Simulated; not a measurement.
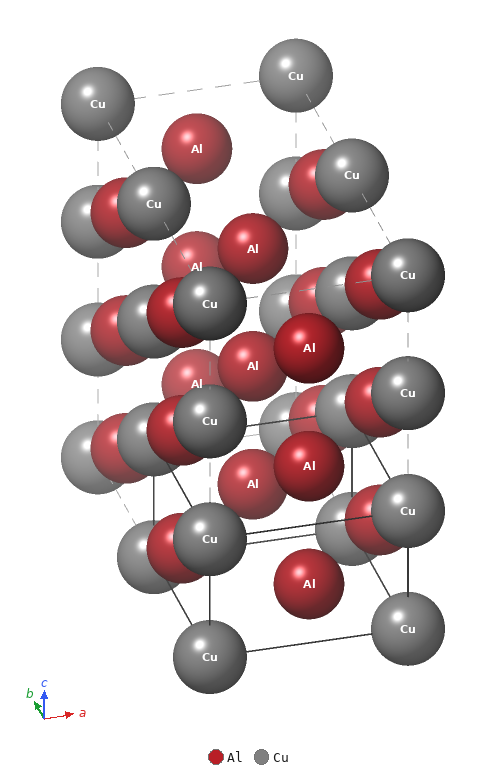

Spheres-only representation of a periodic structure, projected from a general direction. The solid box is one simulation cell, and 1×2×3 cells are shown.

Input file:
```yaml
crystal:
  lattice:
    - [4.1542799767, 0.0, 0.0]
    - [0.0, 4.1542799767, 0.0]
    - [0.0, 0.0, 2.7524143235]
  atoms:
    - { symbol: Al, position: [0.5, 0.0, 0.5] }
    - { symbol: Al, position: [0.0, 0.5, 0.5] }
    - { symbol: Cu, position: [0.0, 0.0, 0.0] }
basis:
  ecutwfc: 420
kpoints:
  mp_grid: { grid: [10, 10, 14] }
hamiltonian:
  xc: pbesol
scf:
  occupations: { method: gaussian, width: 0.1 }
output:
  forces: true
  stress: true
  eigenvalues: true
```
Run as:
```sh
dft run input.yaml --threads 1 --pin off --max-ram 1331MiB --backend cpu --events-out ev --progress --plain --runs-dir out
```

The calculation used an electronic-structure code, DFT PBEsol, scalar-relativistic, plane waves, PAW, with a kinetic-energy cutoff of 420 eV, the zone sampled with 10×10×14 points, Gaussian smearing of 0.1 eV, no spin polarisation.

**Does it come out as a metal, or with a gap?**

No gap: in this calculation bands cross the Fermi level.

**What pressure does the calculation give for this cell?**

The computed pressure is 0.4 GPa (compressed: it would expand). The stress isn't hydrostatic: its largest component is 2.9 GPa in size.

It goes back to a structure listed in the Materials Project. The cell was then strained or its atoms displaced on purpose. An electronic-structure calculation with the program was run on it.

The PBEsol single point behind this (3 atoms in its input) took 17 s of wall time on one thread (processor not recorded). The program was a development build.
